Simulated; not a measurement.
**Band-structure calculation of KCaCl₃ (part 2 of 2)**

KCaCl₃ (Cm, 5 atoms in the cell); DFT, r2SCAN, plane waves, PAW, no spin polarisation; cutoff 500 eV, 6×6×6 k-mesh, fixed occupations. The structure derives from a Materials Project entry. The geometry comes from this level: r2SCAN (a point of a series of strains). It belongs to a series of runs on one base structure; here: uniaxial_z strain +5.9%.

Geometry of the input (Å; fractional positions):
```
3.7968  -3.7931  -0.0210
3.7968  3.7931  -0.0210
-0.0285  0.0000  5.7178
K  0.9879  0.9879  1.1009
Ca 0.5017  0.5017  0.4862
Cl 0.4979  1.0015  0.4392
Cl 0.5092  0.5092  0.9704
Cl 1.0015  0.4979  0.4392
```

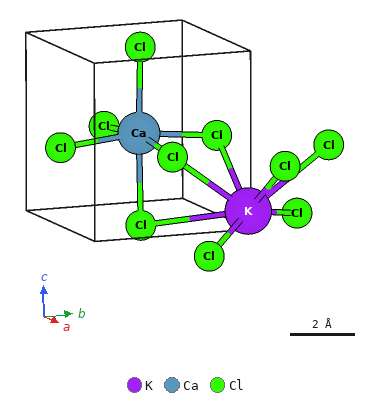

*The structure as given in the input (ball-and-stick view of the cell of the calculation, seen slightly off an axis; bonded neighbours outside the cell are drawn too).*

## File rho_z.tsv
```
# z_ang	rho[e/angstrom^3]
# format = dft-planar-average/11
# lattice	3.796767481	-3.793109490	-0.020984545
# lattice	3.796767481	3.793109490	-0.020984545
# lattice	-0.028501983	0.000000000	5.717830868
# sites	5
# site	19	7.470533317	0.000000000	6.253115221
# site	20	3.795545590	0.000000000	2.759023185
# site	17	5.680395982	1.909978282	2.479754331
# site	17	3.838705996	0.000000000	5.527381371
# site	17	5.680395982	-1.909978282	2.479754331
0.000000	2.770140e-1
0.127064	3.168708e-1
0.254129	3.445153e-1
0.381193	3.514563e-1
0.508258	3.396688e-1
0.635322	3.161535e-1
0.762387	2.844195e-1
0.889451	2.446331e-1
1.016516	1.996460e-1
1.143580	1.571707e-1
1.270645	1.263764e-1
1.397709	1.133990e-1
1.524774	1.205845e-1
1.651838	1.482372e-1
1.778903	1.961062e-1
1.905967	2.617378e-1
2.033032	3.365752e-1
2.160096	4.091597e-1
2.287161	4.732934e-1
2.414225	5.292646e-1
2.541290	5.770010e-1
2.668354	6.091458e-1
2.795419	6.112458e-1
2.922483	5.703642e-1
3.049548	4.865891e-1
3.176612	3.775570e-1
3.303677	2.689524e-1
3.430741	1.793684e-1
3.557806	1.150521e-1
3.684870	7.364781e-2
3.811935	4.914158e-2
3.938999	3.576649e-2
4.066064	2.960996e-2
4.193128	2.855768e-2
4.320193	3.175088e-2
4.447257	3.918571e-2
4.574322	5.146853e-2
4.701386	6.943074e-2
4.828450	9.356379e-2
4.955515	1.223141e-1
5.082579	1.506698e-1
5.209644	1.734512e-1
5.336708	1.910289e-1
5.463773	2.101749e-1
5.590837	2.385197e-1
```

## File v_z.tsv
```
# z_ang	v_es[eV]	v_tot[eV]
# format = dft-planar-average/11
# xc	r2scan
# density_cutoff_ev	2000
# datasets	K=:simpson_from_first_knot:soft:shift=0	Ca=:simpson_from_first_knot:soft:shift=0	Cl=:simpson_from_first_knot:soft:shift=0
# lattice	3.796767481	-3.793109490	-0.020984545
# lattice	3.796767481	3.793109490	-0.020984545
# lattice	-0.028501983	0.000000000	5.717830868
# sites	5
# site	19	7.470533317	0.000000000	6.253115221
# site	20	3.795545590	0.000000000	2.759023185
# site	17	5.680395982	1.909978282	2.479754331
# site	17	3.838705996	0.000000000	5.527381371
# site	17	5.680395982	-1.909978282	2.479754331
0.000000	8.584016e-1	-7.318826e0
0.127064	6.037652e-1	-7.817957e0
0.254129	6.154707e-1	-7.917498e0
0.381193	8.951246e-1	-7.604810e0
0.508258	1.364544e0	-6.986397e0
0.635322	1.889595e0	-6.198552e0
0.762387	2.378390e0	-5.356059e0
0.889451	2.873203e0	-4.502030e0
1.016516	3.411959e0	-3.693645e0
1.143580	3.952833e0	-2.915423e0
1.270645	4.404084e0	-2.422106e0
1.397709	4.640364e0	-2.406335e0
1.524774	4.554472e0	-2.803124e0
1.651838	4.056345e0	-3.647147e0
1.778903	3.012259e0	-5.145508e0
1.905967	1.455922e0	-7.486666e0
2.033032	-3.564713e-1	-1.020912e1
2.160096	-2.158585e0	-1.277432e1
2.287161	-3.743718e0	-1.498428e1
2.414225	-4.939183e0	-1.662244e1
2.541290	-5.587273e0	-1.751625e1
2.668354	-5.590893e0	-1.752816e1
2.795419	-4.930049e0	-1.664563e1
2.922483	-3.653220e0	-1.489310e1
3.049548	-1.883740e0	-1.241483e1
3.176612	1.253325e-1	-9.547199e0
3.303677	2.010475e0	-6.701704e0
3.430741	3.474950e0	-4.242019e0
3.557806	4.531408e0	-2.166993e0
3.684870	5.294148e0	-4.771133e-1
3.811935	5.818757e0	6.906552e-1
3.938999	6.179476e0	1.469824e0
4.066064	6.431803e0	2.155520e0
4.193128	6.596756e0	2.588640e0
4.320193	6.677102e0	2.482300e0
4.447257	6.663610e0	2.123089e0
4.574322	6.534900e0	1.737843e0
4.701386	6.238916e0	1.209136e0
4.828450	5.692385e0	4.339301e-1
4.955515	4.932903e0	-6.567678e-1
5.082579	4.096179e0	-1.948367e0
5.209644	3.294558e0	-3.231971e0
5.336708	2.572096e0	-4.436595e0
5.463773	1.912537e0	-5.552590e0
5.590837	1.321418e0	-6.539866e0
```

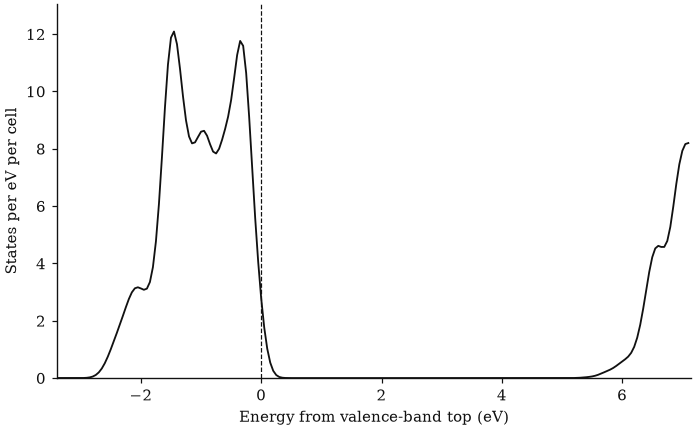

*Density of states (the curve is built from the levels of the k mesh with Gaussians 0.3 eV wide, which also blur the band edges), with energies from the valence-band top.*

There is a gap of 5.48 eV on the k-point mesh. Small ripples come from the finite k-point mesh.

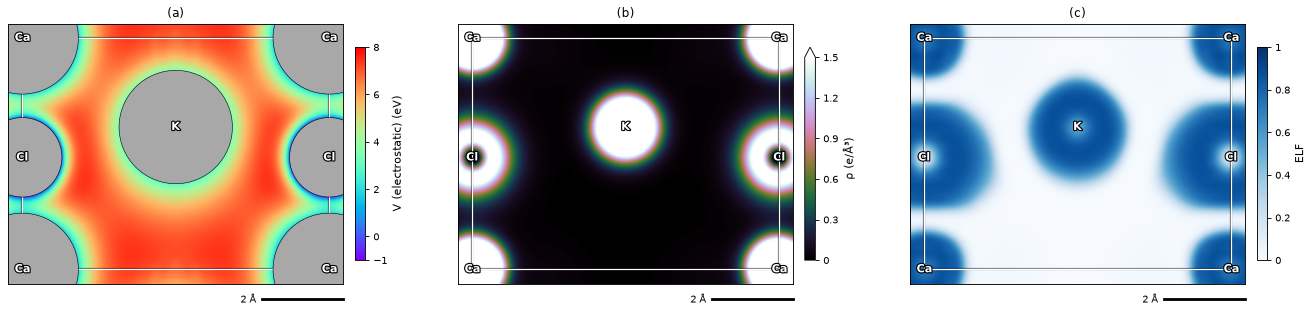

*(a) electrostatic potential energy of an electron; (b) valence pseudo-density; (c) electron localisation function on the (100) plane of the conventional cell. Grey discs, where drawn, cover atomic cores.*

Ca–Cl (2.77 Å): ρ is about 0.2 e/Å³ halfway, with its minimum of 0.18 e/Å³ about 1.2 Å from Ca; the ELF is about 0.25 at the midpoint (ionic bonding with no shared pair). Ca–Cl (2.95 Å): ρ is about 0.14 e/Å³ halfway, with its minimum of 0.12 e/Å³ about 1.3 Å from Ca; the ELF peaks at about 0.90 in the valence shell of Cl, 0.8 Å from its nucleus, and drops to about 0.05 between the two atoms, as expected for ionic bonding with no shared pair. The density dies away to nearly zero in the voids. The strong features right at K and Ca lie inside the PAW spheres (semicore, d or f shells) and say nothing about bonding. Outside the cores the potential energy rises away from the atoms and is highest about 2.1 Å from the nearest atoms; outside the discs it spans about 8 eV, and its zero is arbitrary. The plotted fields are those of the smooth pseudo-waves, so they aren't physical inside the PAW spheres.

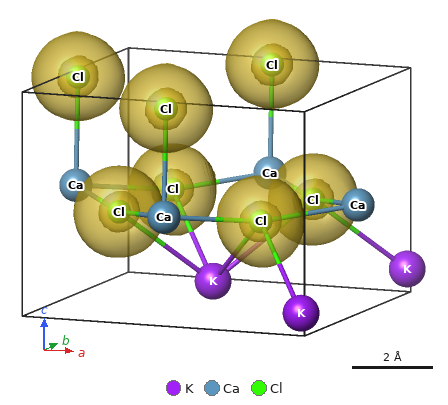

*Isosurface of the ELF at 0.8 (yellow), seen slightly off an axis. Only the valence region is drawn (cores and ρ < 0.01 e/Å³ removed). Sticks mark near contacts. The outline is the cell set on symmetry axes.*

Values along some short contacts: K–Cl (3.28 Å): the ELF is about 0.05 at the midpoint, as expected for ionic bonding with no shared pair.

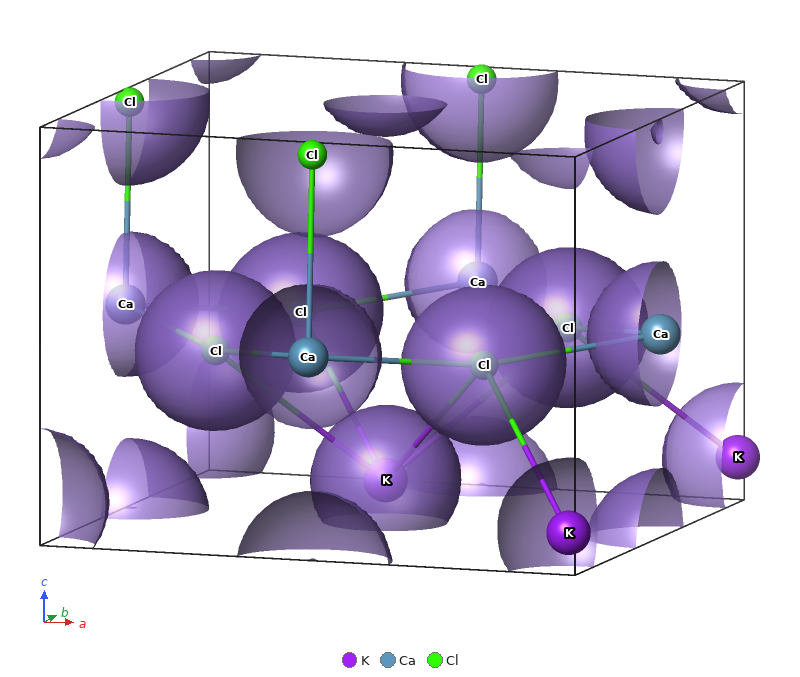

*Isosurface of the valence electron density at 0.4 e/Å³ (purple), seen slightly off an axis. Sticks mark near contacts. The outline is the cell set on symmetry axes.*

At this value the density breaks into separate islands; it holds about 75 % of the electrons treated as valence (semicore included). It is pinched off along the Ca–Cl (2.70 Å), K–Cl (3.28 Å), Ca–Cl (2.77 Å) and Ca–Cl (2.95 Å) contacts. On the grid the lowest density along these lines, outside the cores, is 0.2 e/Å³ (Ca–Cl, 2.70 Å), 0.06 e/Å³ (K–Cl, 3.28 Å), 0.18 e/Å³ (Ca–Cl, 2.77 Å) and 0.12 e/Å³ (Ca–Cl, 2.95 Å).

## Results in brief

| quantity | value |
| --- | --- |
| outcome | converged |
| space group (tolerance 0.01 Å) | Cm (8) |
| electrons treated | 40 |
| free energy | −6627.2441 eV |
| Fermi energy | 0.363 eV |
| gap on the k-point mesh | 5.48 eV |
| pressure | −1.02 GPa |
| largest force (length of the vector) | 0.004 eV/Å |
| wall time | 14 s (CPU time 56 s) |
| peak memory | 0.82 GiB |

Hardware used: 4 threads of Arm Neoverse V2. The host was shared with other jobs. The program was a development build.
